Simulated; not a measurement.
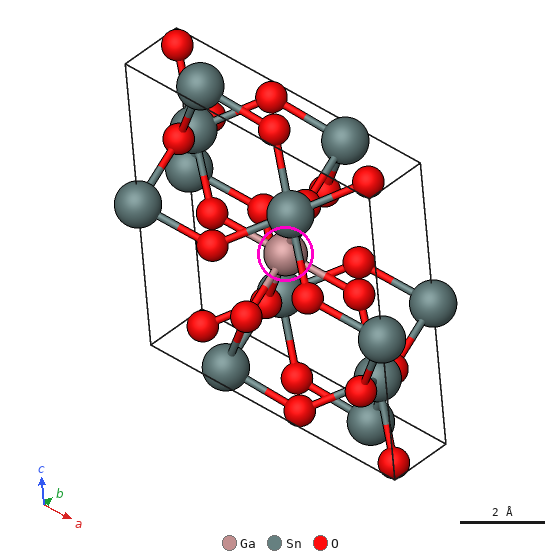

View slightly off an axis, drawn as a ball-and-stick model. The supercell is outlined; an atom on or near a face, edge or corner is repeated at each equivalent position. The host is SnO$_{2}$, in a cell of 24 sites, and the cell carries a charge of -1. A ring marks the defect's site.

> Spot the defect.

Gallium on a tin site (a substitutional impurity). It is bonded to six O in a distorted octahedral arrangement at about 2.0 Å.

The atoms were relaxed in the host's cell with DFT PBEsol, scalar-relativistic, plane waves, PAW.

Cost: the PBEsol relaxation behind this (24 atoms in its input) took 11 s (wall time) on 8 threads of Arm Neoverse V2, with a peak memory of 1.6 GiB. The machine was shared, so the time is rough. The program was a development build.
